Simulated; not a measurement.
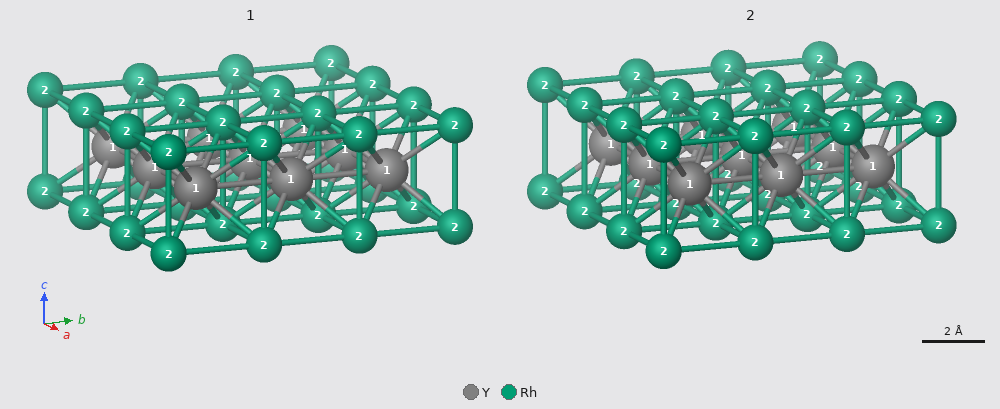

Two geometries of solid YRh (set up in Pm-3m): one is the relaxed structure, the other was perturbed away from it. The picture is a ball-and-stick view of the cell of the calculation, repeated 3 × 3 × 1 with one cell outlined, seen slightly off an axis.

These are results of an electronic-structure code, DFT PBEsol, scalar-relativistic, plane waves, PAW, not measurements. (plane-wave cutoff 420 eV; k-point mesh 16 × 16 × 16; occupations gaussian; smearing width 0.1 eV; no spin polarisation)

Which one is perturbed?

Answer. Structure 2 is the perturbed one. Biaxial strain in the a–b plane, −4.0 %, is applied. The c axis and the atoms are relaxed. Cell: a = b 3.383 → 3.248 Å (−4.0 %), c 3.383 → 3.548 Å (+4.9 %). Volume −3.4 %. No atom moves by more than 0.005 Å relative to the cell. Near-neighbour distances before and after: Y–Y 3.383 → 3.248 to 3.548 Å, Rh–Rh 3.383 → 3.248 to 3.548 Å, Rh–Y 2.930 → 2.902 Å. The space group (tolerance 0.01 Å) goes from Pm-3m (No. 221) to P4/mmm (No. 123). It costs 26.2 meV per atom. Pressure: 0.0 GPa before, 4.2 GPa after. The principal stresses (compression positive) are 0.0 GPa along c and 6.4 GPa across it.

Wall times with 2 atoms in the input, where recorded: PBEsol single point, 5.4 s; PBEsol cell relaxation, 71 s. They ran on one thread of Arm Neoverse V1. The times give a sense of scale, and aren't a controlled comparison. The hosts were shared, so the times are rough. The program was a development build.
